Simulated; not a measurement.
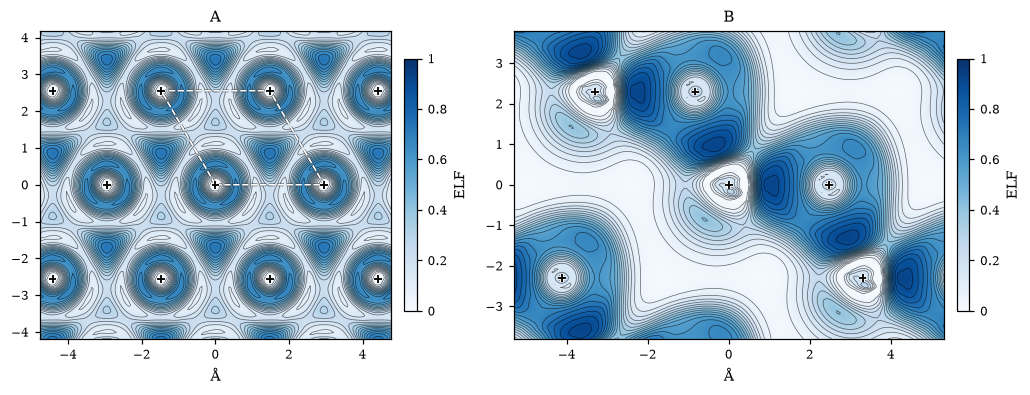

The ELF of 2 systems, each on a plane through atoms (crosses mark nuclei in the plane).

These are results of DFT, PBEsol, PAW with the program's default frozen-core files, scalar-relativistic, not measurements.

System 1: AlAs, the (110) plane of the conventional cell. Space group R3m; changed on purpose from its base cell (equal xy, yz and zx shear strains of +1 %, PAW files).

```
Al As
1.0
     0.00000   -2.81625    2.81625
    -2.81625    2.81625    0.00000
    -5.71741   -5.71741   -5.71741
Al As
3 3
Direct
  0.33333 0.66667 0.66667
  0.66667 0.33333 0.33333
  0.00000 0.00000 0.00000
  0.33333 0.66667 0.91667
  0.66667 0.33333 0.58333
  0.00000 0.00000 0.25000
```

System 2: Ti, the (001) plane of the conventional cell. Space group P6₃/mmc; computed pressure about −6 GPa in this cell; computed without spin polarisation.

```
CELL_PARAMETERS angstrom
2.95000 0.00000 0.00000
-1.47500 2.55477 0.00000
0.00000 0.00000 4.68600
ATOMIC_POSITIONS crystal
Ti 0.33333 0.66667 0.25000
Ti 0.66667 0.33333 0.75000
```

Q: Match each panel to its system.

A: Panel A is system 2, Ti: the plane holds Ti. Ti–Ti (2.95 Å): the ELF is about 0.25 at the midpoint: no localised pair shows between them. Panel B is system 1, AlAs: the plane holds Al and As. Al–As (2.44 Å): the ELF peaks at about 0.90 between the atoms (a covalent bond).

Of two timed runs behind this (inputs of 2 atoms), the shorter took 11 s of wall time and the longer 13 s, on one thread of Arm Neoverse V1 or Arm Neoverse V2. Launch command: `dft run input.yaml --threads 1 --pin off --max-ram 3072MiB --backend cpu --events-out ev --progress --plain --runs-dir out`. The hosts were shared with other jobs. The program was a development build.
